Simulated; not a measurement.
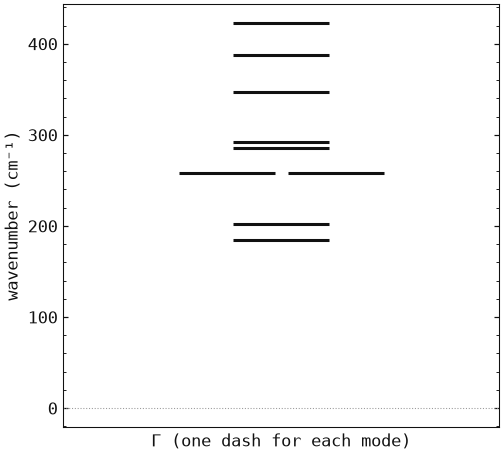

Plotted: zone-centre optical phonon frequencies (the three acoustic modes are left out) for SiNi, space group Pmmn (No. 59).

Structure:
```xyz
4
Lattice="2.9385 0.0000 0.0000 0.0000 3.2646 0.0000 0.0000 0.0000 4.6759" Properties=species:S:1:pos:R:3 pbc="T T T"
Si    1.4693    1.6323    3.9469
Si    0.0000    0.0000    0.7289
Ni    1.4693    1.6323    1.6061
Ni    0.0000    0.0000    3.0698
```

How it was computed, with an electronic-structure code: harmonic phonon frequencies at the zone centre with atoms at rest in the given cell, without the long-range term of polar modes, the three translations left out, imaginary frequencies are negative; plane waves with PAW datasets, Γ-centred k mesh. Level: PBE, no spin polarisation.

- wave cutoff: 420 eV
- k mesh: 14×12×10
- occupations: Fermi–Dirac
- smearing width: 0.15 eV
- pressure: 8 GPa
- phonon method: linear response

This calculation gives: highest mode 422.4 cm⁻¹ and lowest optical mode 184.3 cm⁻¹.

Now the cell is expanded by 4.6 % in volume, to 11.73 Å³/atom, with shape and atoms relaxed (pressure 0 GPa against 8). What happens?

The highest mode falls from 422.4 to 399.8 cm⁻¹ (−5.4 %) and the lowest optical mode falls from 184.3 to 174.4 cm⁻¹ (−5.4 %). The shift of the highest mode amounts to a Grüneisen parameter of 1.23.

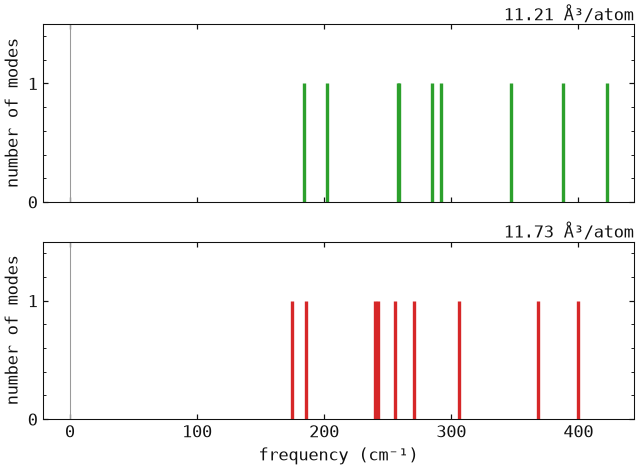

The two results together.

For both, limits of the calculation: metal sensitive to the k mesh; no spin polarisation, a magnetic state may lie lower.

Timing: of two timed runs behind this (PBE phonon), the shorter took 2.2 min of wall time and the longer 2.3 min, on 2 threads of Arm Neoverse V1. Launch command: `dft run input.yaml --threads 2 --pin off --max-ram 7168MiB --backend cpu --events-out ev --progress --plain --runs-dir out`. The hosts were shared, so the times are rough. The program was a development build.
